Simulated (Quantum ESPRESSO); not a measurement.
## Run report: WS2, band-structure run (part 1 of 2)

- system: WS2 (6 atoms in the cell)
- method: Kohn-Sham DFT of a periodic cell, r2SCAN, SG15 PBE 1.2, no spin polarisation (Quantum ESPRESSO 7.5)

The structure derives from an entry of the Crystallography Open Database.

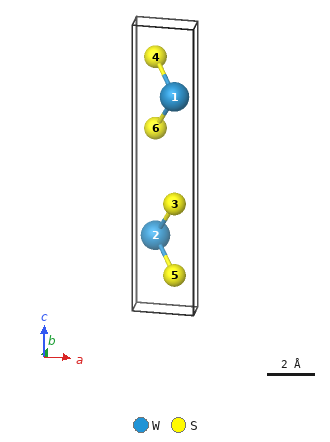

Figure 1. The structure (ball-and-stick view of the cell of the calculation, seen at an oblique angle; atoms are numbered from 1 in the order of the input). Near neighbours in the crystal (not all of them lie inside the picture): W has 6 S at 2.41 Å; S has 3 W at 2.41 Å.

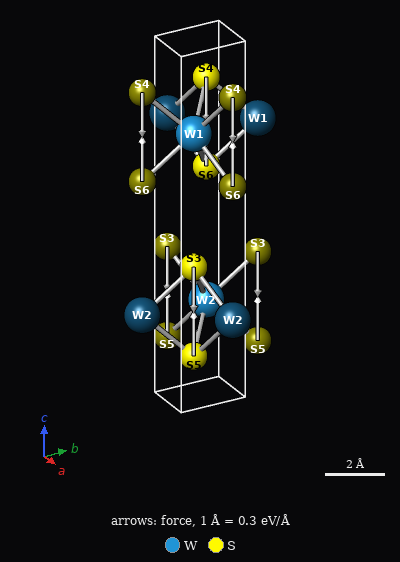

Figure 2. Forces on the atoms as white arrows (ball-and-stick view of the cell of the calculation, seen slightly off an axis; neighbours outside the cell are drawn fainter; atoms are numbered from 1 in the order of the input); the smallest are left out. The largest act on S3, S6 (0.50 eV/Å); S4, S5 (0.49 eV/Å). The geometry is not a stationary point of this energy.

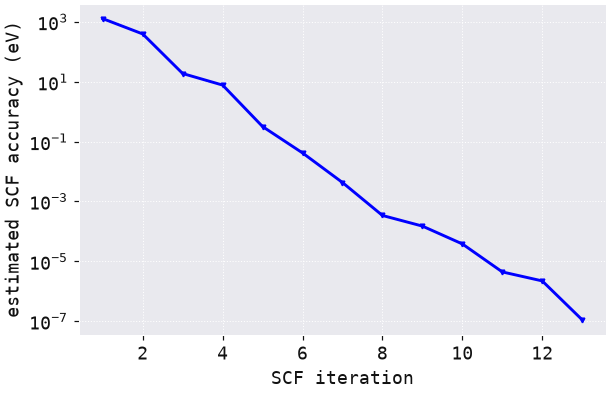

Figure 3. Convergence of the self-consistent field: estimated SCF accuracy against the iteration. The field takes 13 iterations in all.

The input and output of the run follow.

**Input file**
```
&CONTROL
  calculation = 'scf'
  prefix = 'pwscf'
  outdir = './tmp'
  pseudo_dir = './pseudo'
  tprnfor = .true.
  tstress = .true.
  disk_io = 'low'
/
&SYSTEM
  ibrav = 0
  celldm(1) = 8
  nat = 6
  ntyp = 2
  ecutwfc = 75
  nbnd = 52
  input_dft = 'r2scan'
  occupations = 'smearing'
  smearing = 'fd'
  degauss = 0.00367493
  nosym = .true.
/
&ELECTRONS
  conv_thr = 1d-08
  electron_maxstep = 120
  mixing_beta = 0.5
/
ATOMIC_SPECIES
W    183.8400 W_ONCV_PBE-1.2.upf
S     32.0600 S_ONCV_PBE-1.2.upf
CELL_PARAMETERS alat
  0.7511661345387   0.0000000000000   0.0000000000000
 -0.3755830672694   0.6505289549650   0.0000000000000
  0.0000000000000   0.0000000000000   2.9526970697278
ATOMIC_POSITIONS crystal
W      0.6666666667    0.3333333333    0.7500000000
W      0.3333333333    0.6666666667    0.2500000000
S      0.6666666667    0.3333333333    0.3750000000
S      0.3333333333    0.6666666667    0.8750000000
S      0.6666666667    0.3333333333    0.1250000000
S      0.3333333333    0.6666666667    0.6250000000
K_POINTS automatic
4 4 1 0 0 0
```

**File bands.in**
```
&CONTROL
  calculation = 'bands'
  prefix = 'pwscf'
  outdir = './tmp'
  pseudo_dir = './pseudo'
  disk_io = 'low'
  verbosity = 'high'
/
&SYSTEM
  ibrav = 0
  celldm(1) = 8
  nat = 6
  ntyp = 2
  ecutwfc = 75
  nbnd = 52
  input_dft = 'r2scan'
  occupations = 'smearing'
  smearing = 'fd'
  degauss = 0.00367493
  nosym = .true.
/
&ELECTRONS
  conv_thr = 1d-08
  electron_maxstep = 120
  mixing_beta = 0.5
  diago_full_acc = .true.
  startingwfc = 'random'
/
ATOMIC_SPECIES
W    183.8400 W_ONCV_PBE-1.2.upf
S     32.0600 S_ONCV_PBE-1.2.upf
CELL_PARAMETERS alat
  0.7511661345387   0.0000000000000   0.0000000000000
 -0.3755830672694   0.6505289549650   0.0000000000000
  0.0000000000000   0.0000000000000   2.9526970697278
ATOMIC_POSITIONS crystal
W      0.6666666667    0.3333333333    0.7500000000
W      0.3333333333    0.6666666667    0.2500000000
S      0.6666666667    0.3333333333    0.3750000000
S      0.3333333333    0.6666666667    0.8750000000
S      0.6666666667    0.3333333333    0.1250000000
S      0.3333333333    0.6666666667    0.6250000000
K_POINTS crystal
60
 0.0000000000  0.0000000000  0.0000000000 1
 0.0555555556  0.0000000000  0.0000000000 1
 0.1111111111  0.0000000000  0.0000000000 1
 0.1666666667  0.0000000000  0.0000000000 1
 0.2222222222  0.0000000000  0.0000000000 1
 0.2777777778  0.0000000000  0.0000000000 1
 0.3333333333  0.0000000000  0.0000000000 1
 0.3888888889  0.0000000000  0.0000000000 1
 0.4444444444  0.0000000000  0.0000000000 1
 0.5000000000  0.0000000000  0.0000000000 1
 0.4666666667  0.0666666667  0.0000000000 1
 0.4333333333  0.1333333333  0.0000000000 1
 0.4000000000  0.2000000000  0.0000000000 1
 0.3666666667  0.2666666667  0.0000000000 1
 0.3333333333  0.3333333333  0.0000000000 1
 0.3030303030  0.3030303030  0.0000000000 1
 0.2727272727  0.2727272727  0.0000000000 1
 0.2424242424  0.2424242424  0.0000000000 1
 0.2121212121  0.2121212121  0.0000000000 1
 0.1818181818  0.1818181818  0.0000000000 1
 0.1515151515  0.1515151515  0.0000000000 1
 0.1212121212  0.1212121212  0.0000000000 1
 0.0909090909  0.0909090909  0.0000000000 1
 0.0606060606  0.0606060606  0.0000000000 1
 0.0303030303  0.0303030303  0.0000000000 1
 0.0000000000  0.0000000000  0.0000000000 1
 0.0000000000  0.0000000000  0.5000000000 1
 0.0500000000  0.0000000000  0.5000000000 1
 0.1000000000  0.0000000000  0.5000000000 1
 0.1500000000  0.0000000000  0.5000000000 1
 0.2000000000  0.0000000000  0.5000000000 1
 0.2500000000  0.0000000000  0.5000000000 1
 0.3000000000  0.0000000000  0.5000000000 1
 0.3500000000  0.0000000000  0.5000000000 1
 0.4000000000  0.0000000000  0.5000000000 1
 0.4500000000  0.0000000000  0.5000000000 1
 0.5000000000  0.0000000000  0.5000000000 1
 0.4666666667  0.0666666667  0.5000000000 1
 0.4333333333  0.1333333333  0.5000000000 1
 0.4000000000  0.2000000000  0.5000000000 1
 0.3666666667  0.2666666667  0.5000000000 1
 0.3333333333  0.3333333333  0.5000000000 1
 0.3076923077  0.3076923077  0.5000000000 1
 0.2820512821  0.2820512821  0.5000000000 1
 0.2564102564  0.2564102564  0.5000000000 1
 0.2307692308  0.2307692308  0.5000000000 1
 0.2051282051  0.2051282051  0.5000000000 1
 0.1794871795  0.1794871795  0.5000000000 1
 0.1538461538  0.1538461538  0.5000000000 1
 0.1282051282  0.1282051282  0.5000000000 1
 0.1025641026  0.1025641026  0.5000000000 1
 0.0769230769  0.0769230769  0.5000000000 1
 0.0512820513  0.0512820513  0.5000000000 1
 0.0256410256  0.0256410256  0.5000000000 1
 0.0000000000  0.0000000000  0.5000000000 1
 0.5000000000  0.0000000000  0.5000000000 1
 0.5000000000  0.0000000000  0.0000000000 1
 0.3333333333  0.3333333333  0.0000000000 1
 0.3333333333  0.3333333333  0.2500000000 1
 0.3333333333  0.3333333333  0.5000000000 1
```

Launched with:
```bash
OMP_NUM_THREADS=1 mpirun -n 4 pw.x -in pw.in > pw.out
OMP_NUM_THREADS=1 mpirun -n 4 pw.x -nk 4 -in bands.in > bands.out
```

**Output**
```
This program is part of the open-source Quantum ESPRESSO suite
     for quantum simulation of materials; please cite
         "P. Giannozzi et al., J. Phys.:Condens. Matter 21 395502 (2009);
         "P. Giannozzi et al., J. Phys.:Condens. Matter 29 465901 (2017);
         "P. Giannozzi et al., J. Chem. Phys. 152 154105 (2020);
          URL
     in publications or presentations arising from this work. More details at

     IMPORTANT: XC functional enforced from input :
     Exchange-correlation= R2SCAN
                           (   0   0   0   0   0 497 498)
     Any further DFT definition will be discarded
     Please, verify this is what you really want

     Subspace diagonalization in iterative solution of the eigenvalue problem:
     a serial algorithm will be used

     --------------------
     sticks:   dense  smooth     PW     G-vecs:    dense   smooth      PW
     Min         186     186     60                16218    16218    2846
     Max         187     187     61                16237    16237    2851
     Sum         745     745    241                64895    64895   11389

     Using Slab Decomposition

     bravais-lattice index     =            0
     lattice parameter (alat)  =       8.0000  a.u.
     unit-cell volume          =     738.7398 (a.u.)^3
     number of atoms/cell      =            6
     number of atomic types    =            2
     number of electrons       =        80.00
     number of Kohn-Sham states=           52
     kinetic-energy cutoff     =      75.0000  Ry
     charge density cutoff     =     300.0000  Ry
     scf convergence threshold =      1.0E-08
     mixing beta               =       0.5000
     number of iterations used =            8  plain     mixing
     Exchange-correlation= R2SCAN
                           (   0   0   0   0   0 497 498)

     celldm(1)=   8.000000  celldm(2)=   0.000000  celldm(3)=   0.000000
     celldm(4)=   0.000000  celldm(5)=   0.000000  celldm(6)=   0.000000

     crystal axes: (cart. coord. in units of alat)
               a(1) = (   0.751166   0.000000   0.000000 )
               a(2) = (  -0.375583   0.650529   0.000000 )
               a(3) = (   0.000000   0.000000   2.952697 )

     reciprocal axes: (cart. coord. in units 2 pi/alat)
               b(1) = (  1.331263  0.768605 -0.000000 )
               b(2) = (  0.000000  1.537211  0.000000 )
               b(3) = (  0.000000 -0.000000  0.338673 )

     PseudoPot. # 1 for W  read from file:
     W_ONCV_PBE-1.2.upf
     Pseudo is Norm-conserving, Zval = 28.0
     Generated using ONCVPSP code by D. R. Hamann
     Using radial grid of  602 points,  8 beta functions with:
                l(1) =   0
                l(2) =   0
                l(3) =   1
                l(4) =   1
                l(5) =   2
                l(6) =   2
                l(7) =   3
                l(8) =   3

     PseudoPot. # 2 for S  read from file:
     S_ONCV_PBE-1.2.upf
     Pseudo is Norm-conserving, Zval =  6.0
     Generated using ONCVPSP code by D. R. Hamann
     Using radial grid of  602 points,  4 beta functions with:
                l(1) =   0
                l(2) =   0
                l(3) =   1
                l(4) =   1

     atomic species   valence    mass     pseudopotential
     W                28.00   183.84000     W ( 1.00)
     S                 6.00    32.06000     S ( 1.00)

     No symmetry found

   Cartesian axes

     site n.     atom                  positions (alat units)
         1        W      tau(   1) = (   0.3755831   0.2168430   2.2145228  )
         2        W      tau(   2) = (  -0.0000000   0.4336860   0.7381743  )
         3        S      tau(   3) = (   0.3755831   0.2168430   1.1072614  )
         4        S      tau(   4) = (  -0.0000000   0.4336860   2.5836099  )
         5        S      tau(   5) = (   0.3755831   0.2168430   0.3690871  )
         6        S      tau(   6) = (  -0.0000000   0.4336860   1.8454357  )

     number of k points=    10  Fermi-Dirac smearing, width (Ry)=  0.0037
                       cart. coord. in units 2pi/alat
        k(    1) = (   0.0000000   0.0000000   0.0000000), wk =   0.1250000
        k(    2) = (   0.0000000   0.3843026   0.0000000), wk =   0.2500000
        k(    3) = (   0.0000000  -0.7686053   0.0000000), wk =   0.1250000
        k(    4) = (   0.3328159   0.1921513   0.0000000), wk =   0.2500000
        k(    5) = (   0.3328159   0.5764540   0.0000000), wk =   0.2500000
        k(    6) = (   0.3328159  -0.5764540   0.0000000), wk =   0.2500000
        k(    7) = (   0.3328159  -0.1921513   0.0000000), wk =   0.2500000
        k(    8) = (  -0.6656317  -0.3843026   0.0000000), wk =   0.1250000
        k(    9) = (  -0.6656317  -0.0000000   0.0000000), wk =   0.2500000
        k(   10) = (  -0.6656317  -1.1529079   0.0000000), wk =   0.1250000

     Dense  grid:    64895 G-vectors     FFT dimensions: (  36,  36, 135)

     WARNING: libxc functional with ID  497 depends
      on external parameters: check the user_guide of
      QE if you need to modify them or to check their
      default values.

     WARNING: libxc functional with ID  498 depends
      on external parameters: check the user_guide of
      QE if you need to modify them or to check their
      default values.

     Initial potential from superposition of free atoms

     starting charge      79.8246, renormalised to      80.0000
     Starting wfcs are random

     Self-consistent Calculation

     iteration #  1     ecut=    75.00 Ry     beta= 0.50
     Davidson diagonalization with overlap
     ethr =  1.00E-02,  avg # of iterations = 10.9

     total energy              =   -1167.33071016 Ry
     estimated scf accuracy    <      98.44563842 Ry

     iteration #  2     ecut=    75.00 Ry     beta= 0.50
     Davidson diagonalization with overlap
     ethr =  1.00E-02,  avg # of iterations =  1.0

     total energy              =   -1167.79947545 Ry
     estimated scf accuracy    <      29.75100385 Ry

     iteration #  3     ecut=    75.00 Ry     beta= 0.50
     Davidson diagonalization with overlap
     ethr =  1.00E-02,  avg # of iterations =  1.0

     total energy              =   -1167.61684881 Ry
     estimated scf accuracy    <       1.40502048 Ry

     iteration #  4     ecut=    75.00 Ry     beta= 0.50
     Davidson diagonalization with overlap
     ethr =  1.76E-03,  avg # of iterations =  2.0

     total energy              =   -1167.79983474 Ry
     estimated scf accuracy    <       0.57144250 Ry
```

The r2SCAN band structure behind this (6 atoms in its input) took 8.8 min of wall time on 4 MPI ranks of AMD EPYC 7R43 (Zen 3). The host was shared, so the time is rough.
